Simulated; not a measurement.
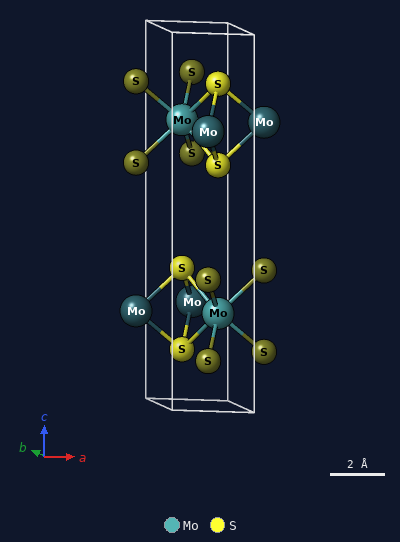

**Figure 1.** The input geometry (ball-and-stick view of the cell of the calculation, seen slightly off an axis; neighbours outside the cell are drawn fainter).

Run report: MoS2, single-point calculation

MoS2 (6 atoms in the cell), computed with DFT, HSE06, plane waves, PAW, no spin polarisation (unnamed code).

The structure derives from a Materials Project entry.

Output
```
Warning: crystal.symmetry: narrowed to the stabiliser of the k-point mesh — unitary ops 24 → 8; excluded 16 operations that carry a point of the 12×12×2 mesh (shift [0.5, 0.5, 0.5]) off the mesh (the run samples exactly the mesh kpoints.mp_grid names, as under crystal.symmetry.detect: false, and its converged state has the mesh's symmetry, not the crystal's; ε∞, the Born charges and the force constants of a linear response (`dielectric:` by the response, `phonons.method: dfpt`) are averaged over those of the crystal's operations that the state keeps within a tolerance, where `mesh_tensors`, `unaveraged_element` or `gamma_mean_max_change_ev_ang2` stands beside them; a row that `dielectric.field_direction` solves alone is averaged likewise, with nothing beside; a Γ-centred mesh of equal divisions is mapped onto itself by every operation and keeps the whole group, as does a half-shifted one under kpoints.further_shifts: images)
Warning: output.stress: scf.convergence.dr2_threshold = 1e-7 eV (the SCF's general default) is looser than the 6e-10 eV advised for a printed stress (1e-10 eV for each atom of the cell: 6). What an SCF threshold leaves in a stress goes as its square root, and in the free energy as the threshold itself, and one threshold admits the most on a small cell: of the crystals measured, under no hybrid functional and no lock of the moments, on runs that ended without the residual-converged pass, on stresses that held no estimate of that error, the worst erred by over 100 MPa in a component at 1e-7 eV an atom and by under 5 at 1e-10. Set scf.convergence.dr2_threshold to 6e-10 eV or tighter. The threshold is an SCF's pass mark: one that does not reach it within its budget of iterations ends unconverged, or closes short of it on a stop that the run arms, and scf.convergence.dr2_threshold's page says what that costs each kind of run
Warning: output.stress: scf.exx.energy_threshold = 1e-6 eV is looser than the 6e-8 eV advised for a stress under a hybrid functional (1e-8 eV for each atom of the cell: 6). Every SCF of the exchange loop can meet its threshold on dr2 while the loop round them stops early: no threshold on dr2 bounds what that leaves in the stress. Set scf.exx.energy_threshold to 6e-8 eV or tighter. The threshold is the loop's pass mark: a loop that does not reach it within its budget of cycles ends unconverged, and scf.exx.energy_threshold's page has the law
Engine: dft, x86_64-unknown-linux-gnu
Pseudopotentials: kind: paw
Pseudopotential: Mo, paw, valence charge 14, recommended cutoff 420 eV (normal), Mo.paw
Pseudopotential: S, paw, valence charge 6, recommended cutoff 420 eV (normal), S.paw
Functional definition: HSE06
  parameter a = 0.25
  parameter omega = 0.11/bohr
  exchange = pbe_x - a*pbe_x_sr(omega) + a*exact_x_sr(omega)
  correlation = pbe_c
Crystal: 6 atoms, lattice volume = 123.491 Å³
Basis set: ecut = 420 eV, 2401 PW (Γ), exchange–correlation on 48×48×200 points (8 copies of the dense FFT grid, shifted against one another)
Bands: 32, of which v1, the nominal top of the filled ones, is band 26 counted from 1 (25 counted from 0)
Symmetry: 8 space group operations
k-points: 42 of 288
Non-local potential: Mo, projectors of the file, l = 0: 3, l = 1: 2, l = 2: 2, l = 3: 1
Non-local potential: S, projectors of the file, l = 0: 2, l = 1: 2, l = 2: 2
PAW form: soft (Blöchl's): semilocal exchange-correlation on the pseudo side does not see the compensation charge
PAW frozen core: Mo, regenerated for the run's functional, and the local potential with it (the file was generated under x = pbe(κ = 0.804, μ = 0.2195149727645171), c = pbe(β = 0.06672455060314922))
PAW frozen core: S, regenerated for the run's functional, and the local potential with it (the file was generated under x = pbe(κ = 0.804, μ = 0.2195149727645171), c = pbe(β = 0.06672455060314922))
PAW one-centre angular grid: Mo, 590 points (default); XC on 64 Gauss nodes
PAW one-centre angular grid: S, 110 points (default); XC on 64 Gauss nodes
Initial density: superposition of atomic densities (neutral atoms: chi_scale 0, normalization atom), corrected by the library's trained network
Initial wavefunctions: pseudopotential atomic-orbital guess
Functional: x = pbe(κ = 0.804, μ = 0.2195149727645171), c = pbe(β = 0.06672455060314922), warm-up for x = pbe(κ = 0.804, μ = 0.2195149727645171) + 0.25 (exact − pbe) at short range (hse, ω = 0.20786987370883472 Å⁻¹), c = pbe(β = 0.06672455060314922); HSE06 as pw.x's `hse` composes it (authors' and Libxc's form: `xc: wpbeh`)
SCF iter   1: F=—  HF=-13525.573364 eV  |F-HF|=—  |Δ(HF+E_count)|=         —  Δρ=5.41e-3  dr2=2.14e-2  ethr=1.77e-3  ⟨swp⟩=5.6  Hψ=5628  notcnv=0
preconditioner: auto → none  [insulator: Δε(μ)=1.603 eV  Ē_g=7.832 eV  σ=0.020 eV  W_gap=1.00  n_scr=28 (ndim 8)  ℏωp=20.0 eV  f_vac=0.165  D(μ)=0.00/eV (n_scr^D=0)]
SCF iter   2: F=—  HF=-13525.590950 eV  |F-HF|=—  |Δ(HF+E_count)|=   1.76e-2  Δρ=4.76e-3  dr2=6.70e-2  ethr=4.12e-5  ⟨swp⟩=4.9  Hψ=4114  notcnv=0  defer=8
SCF iter   3: F=—  HF=-13525.584478 eV  |F-HF|=—  |Δ(HF+E_count)|=   6.47e-3  Δρ=2.56e-3  dr2=8.88e-3  ethr=4.12e-5  ⟨swp⟩=4.2  Hψ=3739  notcnv=0  defer=2
iter 4 solved again at ethr=1.26e-6 eV; its pass at ethr=1.71e-5 eV (dr2=6.57e-4 eV) is discarded
SCF iter   4: F=—  HF=-13525.586353 eV  |F-HF|=—  |Δ(HF+E_count)|=   1.87e-3  Δρ=7.31e-4  dr2=4.78e-4  ethr=1.26e-6  ⟨swp⟩=3.3  Hψ=5425  notcnv=0
eigensolver tolerance schedule: the retry pair's looser diagonalisation over-reported the residual by 0.37 of it (diagonalisation noise at 0.42 of the residual, at the tolerance the schedule requests for it); recorded, not acted on — ethr = c·dr2/N_el stays at c = 1.0e-1
SCF iter   5: F=-13525.586682 eV  HF=-13525.586670 eV  |F-HF|=1.24e-5  |Δ(HF+E_count)|=   3.18e-4  Δρ=1.22e-4  dr2=5.12e-6  ethr=9.20e-7  ⟨swp⟩=3.3  Hψ=2986  notcnv=0
SCF 1 stopped early in 5 iterations: F = -13525.586682 eV  dr2 = 5.12e-6
  greatest PAW one-centre occupation: 0.998 electrons in one spin orbital (limit 2), on the Mo atom at site 1 (counted from 0), in its partial waves of l = 0
Initial density: handed on by an earlier stage of this run
Initial wavefunctions: those handed on with the density
Functional: x = pbe(κ = 0.804, μ = 0.2195149727645171) + 0.25 (exact − pbe) at short range (hse, ω = 0.20786987370883472 Å⁻¹), c = pbe(β = 0.06672455060314922); HSE06 as pw.x's `hse` composes it (authors' and Libxc's form: `xc: wpbeh`)
Exchange kernel: α = 0.2500, screened, ω = 0.2079 Å⁻¹, Wigner–Seitz truncation, v(0) = 1046.9300 eV·Å³, q-mesh 12×12×2, nearest image of the exchange supercell L = 28.73 Å, pair-density grid 15×15×64, without the augmentation charges, whose exchange is taken in its separable form by FFT convolution over the k-point mesh (sized by the pseudopotential files, 20×20×100 at the most), smooth part of the exact exchange by density-matrix convolution
Frozen-core exchange: fock
SCF iter   1: F=—  HF=-13531.718983 eV  |F-HF|=—  |Δ(HF+E_count)|=         —  Δρ=1.04e-2  dr2=2.61e-1  ethr=9.85e-8  ⟨swp⟩=8.5  Hψ=7786  notcnv=0
preconditioner: auto → none  [insulator: Δε(μ)=2.227 eV  Ē_g=9.311 eV  σ=0.020 eV  W_gap=1.00  n_scr=28 (ndim 8)  ℏωp=20.0 eV  f_vac=0.162  D(μ)=0.00/eV (n_scr^D=0)]
SCF iter   2: F=—  HF=-13531.765303 eV  |F-HF|=—  |Δ(HF+E_count)|=   4.63e-2  Δρ=1.21e-2  dr2=6.09e-1  ethr=9.85e-8  ⟨swp⟩=7.1  Hψ=7036  notcnv=0  recentre
SCF iter   3: F=—  HF=-13531.668268 eV  |F-HF|=—  |Δ(HF+E_count)|=   9.70e-2  Δρ=3.29e-3  dr2=1.87e-2  ethr=9.85e-8  ⟨swp⟩=7.0  Hψ=6641  notcnv=0
SCF iter   4: F=—  HF=-13531.680386 eV  |F-HF|=—  |Δ(HF+E_count)|=   1.21e-2  Δρ=1.74e-3  dr2=4.97e-3  ethr=9.85e-8  ⟨swp⟩=5.4  Hψ=5291  notcnv=0
SCF iter   5: F=—  HF=-13531.679298 eV  |F-HF|=—  |Δ(HF+E_count)|=   1.09e-3  Δρ=4.80e-4  dr2=2.14e-4  ethr=9.85e-8  ⟨swp⟩=5.0  Hψ=4474  notcnv=0
SCF iter   6: F=—  HF=-13531.680025 eV  |F-HF|=—  |Δ(HF+E_count)|=   7.27e-4  Δρ=2.87e-4  dr2=2.46e-4  ethr=9.85e-8  ⟨swp⟩=4.1  Hψ=3881  notcnv=0
SCF iter   7: F=-13531.679978 eV  HF=-13531.679979 eV  |F-HF|=2.84e-7  |Δ(HF+E_count)|=   4.58e-5  Δρ=2.43e-5  dr2=2.51e-6  ethr=9.85e-8  ⟨swp⟩=4.0  Hψ=3086  notcnv=0
SCF 2 stopped early in 7 iterations: F = -13531.679978 eV  dr2 = 2.51e-6
  Residual-converged pass: ⟨swp⟩=4.9  Hψ=4511  notcnv=0  max |occ|·‖R‖ = 6.6e-6 eV (tolerance 6.7e-6 eV)  dr2=2.52e-6  dr2_onsite=3.59e-8  max |Δocc| = 0.0e0
hybrid outer 1: dexx = +2.025e-2 eV, tail = 2.76e-5 eV
Exchange kernel: α = 0.2500, screened, ω = 0.2079 Å⁻¹, Wigner–Seitz truncation, v(0) = 1046.9300 eV·Å³, q-mesh 12×12×2, nearest image of the exchange supercell L = 28.73 Å, pair-density grid 15×15×64, without the augmentation charges, whose exchange is taken in its separable form by FFT convolution over the k-point mesh (sized by the pseudopotential files, 20×20×100 at the most), smooth part of the exact exchange by density-matrix convolution
Frozen-core exchange: fock
SCF iter   1: F=—  HF=-13531.679928 eV  |F-HF|=—  |Δ(HF+E_count)|=         —  Δρ=4.66e-5  dr2=1.14e-6  ethr=2.66e-7  ⟨swp⟩=3.8  Hψ=3379  notcnv=0
preconditioner: auto → none  [insulator: Δε(μ)=2.162 eV  Ē_g=9.210 eV  σ=0.020 eV  W_gap=1.00  n_scr=28 (ndim 8)  ℏωp=20.0 eV  f_vac=0.163  D(μ)=0.00/eV (n_scr^D=0)]
SCF iter   2: F=—  HF=-13531.679928 eV  |F-HF|=—  |Δ(HF+E_count)|=   1.10e-7  Δρ=1.64e-5  dr2=2.12e-7  ethr=1.79e-9  ⟨swp⟩=3.6  Hψ=3133  notcnv=0
SCF iter   3: F=—  HF=-13531.679930 eV  |F-HF|=—  |Δ(HF+E_count)|=   1.55e-6  Δρ=7.52e-6  dr2=7.34e-8  ethr=1.25e-10  ⟨swp⟩=5.0  Hψ=4118  notcnv=0
SCF iter   4: F=—  HF=-13531.679930 eV  |F-HF|=—  |Δ(HF+E_count)|=   1.63e-8  Δρ=8.40e-7  dr2=2.47e-8  ethr=1.25e-10  ⟨swp⟩=3.0  Hψ=2626  notcnv=0
SCF iter   5: F=—  HF=-13531.679930 eV  |F-HF|=—  |Δ(HF+E_count)|=   1.34e-7  Δρ=2.65e-6  dr2=8.73e-9  ethr=1.48e-12 (applied; sched 1.04e-12)  ⟨swp⟩=5.6  Hψ=4752  notcnv=0
SCF iter   6: F=—  HF=-13531.679930 eV  |F-HF|=—  |Δ(HF+E_count)|=   1.88e-9  Δρ=1.29e-7  dr2=3.05e-9  ethr=1.14e-12 (applied; sched 1.04e-12)  ⟨swp⟩=4.0  Hψ=3650  notcnv=0
SCF iter   7: F=-13531.679930 eV  HF=-13531.679930 eV  |F-HF|=4.26e-10  |Δ(HF+E_count)|=   1.31e-8  Δρ=8.29e-7  dr2=9.59e-10  ethr=1.21e-12 (applied; sched 1.00e-12)  ⟨swp⟩=5.0  Hψ=3801  notcnv=0
SCF 3 converged in 7 iterations: F = -13531.679930 eV  dr2 = 9.59e-10
  Residual-converged pass: ⟨swp⟩=2.1  Hψ=2046  notcnv=0  max |occ|·‖R‖ = 7.7e-7 eV (tolerance 7.7e-7 eV)  dr2=9.58e-10  dr2_onsite=2.90e-11  max |Δocc| = 0.0e0
```

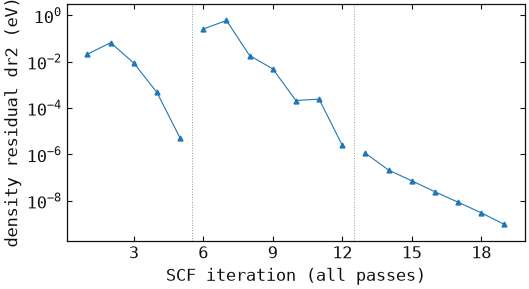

**Figure 2.** Convergence of the self-consistent field: density residual dr2 against the SCF iteration. The run starts with a semilocal functional; after that each stretch between dotted lines is one SCF of the hybrid functional between two exact rebuilds of the exchange operator by the outer loop. Early passes are stopped at a loose threshold. The passes take 5, 7 and 7 iterations.

```
hybrid outer 2: dexx = +2.640e-6 eV, tail = 1.69e-8 eV, Δε = 1.27e-3 eV (about 2.96e-5 eV left of the loop's levels), ΔF = 9.80e-4 eV/Å (tail 2.80e-4)
hybrid SCF converged: 2 outer / 14 inner (+5 warm-up), last move |dexx| = 2.64e-6 eV, tail = 1.69e-8 eV
Stability not checked: this state was not tested for a lower state beside it, because the functional holds exact exchange (a hybrid, or Hartree-Fock), whose exchange loop this test does not read (fock_operator; see scf.lower_state_search)
Free energy (F): -13531.679930 eV
Frozen-core exchange: fock
Harris-Foulkes:  -13531.679930 eV  (|F-HF|=4.26e-10)
Internal energy: -13531.679930 eV  (E = F + TS)
E sigma→0 (E₀):  -13531.679930 eV
Fermi energy:    8.897235 eV
--- Per-component energies (eV) ---
  E_band       = -516.737757
  E_kinetic    = 1310.731221
  E_local      = -5534.539671  (includes V_loc(G=0)·N_el)
  E_nonlocal   = 394.164592
  E_hartree    = 2255.397194
  E_xc         = -607.758837
  E_vxc        = -647.289314  (∫ρ·V_xc dr)
  E_exx        = -129.090938  (= α·E_x^exact, valence–valence)
  E_paw        = -8827.984970  (= ΣΔE_a)
  E_vpaw       = -292.418744  (= ΣTr[D̂ρ^β])
  E_aug_tail   = 0.000078  (compensation charges beyond the density's cutoff)
  E_ewald      = -2391.346716
  E_core_change = -1.251883  (= ΣΔE_core)
  E_smearing   = -0.000000  (= −TS)
  E_closure    = 0.000000  (closes the sum)
  Σ components = -13531.679930   (vs F -13531.679930, Δ=0.00e0)
--- Forces (eV/Å), atoms counted from 1 ---
  atom   1  Mo     0.00001744    -0.00001007     0.00000000
  atom   2  Mo    -0.00001744     0.00001007     0.00000000
  atom   3  S      0.00001047    -0.00000605    -0.00183539
  atom   4  S     -0.00001047     0.00000605     0.00183539
  atom   5  S      0.00001047    -0.00000605     0.00183539
  atom   6  S     -0.00001047     0.00000605    -0.00183539
  max |Σ_I F_I| component: 0.00e0 eV/Å
--- Stress (GPa, compression-positive) ---
        0.004788       0.000213      -0.000000
        0.000213       0.005035       0.000000
       -0.000000       0.000000       0.014777
  P = ⅓ Tr σ = 0.0082 GPa (0.082 kbar)
--- Band table (eV; the first three rows and the last of 42) ---
  k-point 0: bands = ["-57.1455", "-57.1455", "-29.9035", "-29.9035", "-29.6504", "-29.6504", "-29.6303", "-29.6303", "-8.1101", "-8.0872", "-6.6400", "-6.5983", "1.1572", "1.3275", "4.3682", "4.3689", "4.6601", "4.6610", "4.9361", "5.2496", "5.7917", "5.7952", "6.1465", "6.3494", "7.4491", "7.7673", "11.1585", "11.1759", "11.3013", "11.3639", "11.4485", "11.4502"]
  k-point 1: bands = ["-57.1374", "-57.1374", "-29.8876", "-29.8876", "-29.7302", "-29.7302", "-29.6494", "-29.6494", "-7.8234", "-7.8009", "-6.5275", "-6.4894", "1.4607", "1.6264", "3.8429", "3.8471", "4.3375", "4.5420", "4.9561", "4.9579", "5.3388", "5.3451", "6.3043", "6.5430", "7.2878", "7.4782", "10.7174", "10.9043", "11.0472", "11.1028", "11.1606", "11.1820"]
  k-point 2: bands = ["-57.1252", "-57.1252", "-29.8633", "-29.8633", "-29.8495", "-29.8495", "-29.6782", "-29.6782", "-7.3568", "-7.3355", "-6.3450", "-6.3130", "1.7821", "1.9153", "3.2891", "3.3209", "3.6571", "3.7797", "4.7997", "4.8123", "5.4031", "5.4067", "6.1320", "6.3316", "6.8827", "6.9471", "10.3840", "10.6613", "10.8521", "10.8942", "11.2406", "11.4079"]
  k-point 41: bands = ["-57.0972", "-57.0972", "-30.1183", "-30.1183", "-29.8075", "-29.8075", "-29.7385", "-29.7385", "-6.0622", "-6.0524", "-5.8589", "-5.8494", "1.0247", "1.0564", "2.1848", "2.2180", "2.8909", "2.9767", "4.0117", "4.0169", "5.4216", "5.4616", "6.4693", "6.4829", "6.7978", "6.8259", "10.6699", "10.6755", "11.1690", "11.2482", "12.3677", "12.6072"]
```

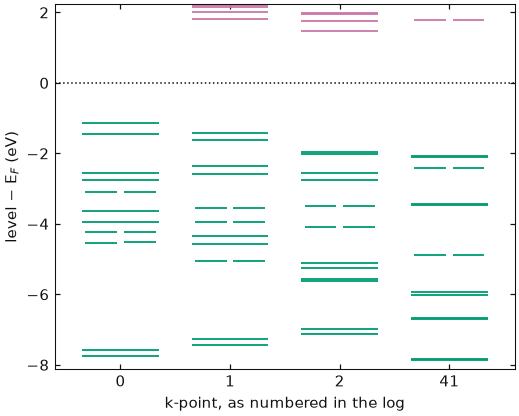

**Figure 3.** Kohn–Sham levels near the Fermi level (dotted) at the few k-points that the log prints; levels within 0.02 eV of each other stand side by side. Among these points the highest filled and lowest empty levels are 2.62 eV apart; the gap on the full mesh, 2.16 eV, has an edge at a point that isn't printed.

This output came from the following input.

Input file
```yaml
crystal:
  lattice:
    - [3.1505058835, 2.8e-09, 0.0]
    - [-1.5752529442, 2.7284181285, 0.0]
    - [0.0, 0.0, 14.366284395]
  atoms:
    - { symbol: Mo, position: [0.6666666667, 0.3333333333, 0.25] }
    - { symbol: Mo, position: [0.3333333333, 0.6666666667, 0.75] }
    - { symbol: S, position: [0.6666666667, 0.3333333333, 0.642286884] }
    - { symbol: S, position: [0.3333333333, 0.6666666667, 0.357713116] }
    - { symbol: S, position: [0.6666666667, 0.3333333333, 0.857713116] }
    - { symbol: S, position: [0.3333333333, 0.6666666667, 0.142286884] }
basis:
  ecutwfc: 420
kpoints:
  mp_grid: { grid: [12, 12, 2], shift: [0.5, 0.5, 0.5] }
hamiltonian:
  xc: hse06
scf:
  occupations: { method: gaussian, width: 0.02 }
output:
  forces: true
  eigenvalues: true
  stress: true
```

Command:
```bash
dft run input.yaml --threads 8 --pin off --max-ram 20480MiB --backend cpu --events-out ev --progress --plain --runs-dir out
```

Key numbers

| quantity | value |
| --- | --- |
| outcome | converged |
| space group (tolerance 0.01 Å) | P6₃/mmc (194) |
| electrons treated | 52 |
| free energy | −13531.6799 eV |
| Fermi energy | 8.897 eV |
| gap on the k-point mesh | 2.16 eV |
| pressure | 0.01 GPa |
| largest force (length of the vector) | 0.002 eV/Å |
| hardware | 8 threads of AMD EPYC (Zen 3), 189 GiB of memory available, shared host |
| wall time | 4.4 min (CPU time 16 min) |
| peak memory | 6.4 GiB |

Remarks

Settings noted for this run: kpoints.mp_grid.shift set to [0.5, 0.5, 0.5]. Warnings of the run: the exchange loop's threshold is looser than advised for the stress; the SCF threshold is looser than advised for the printed stress; the k-point mesh lowers the symmetry that the run can use.
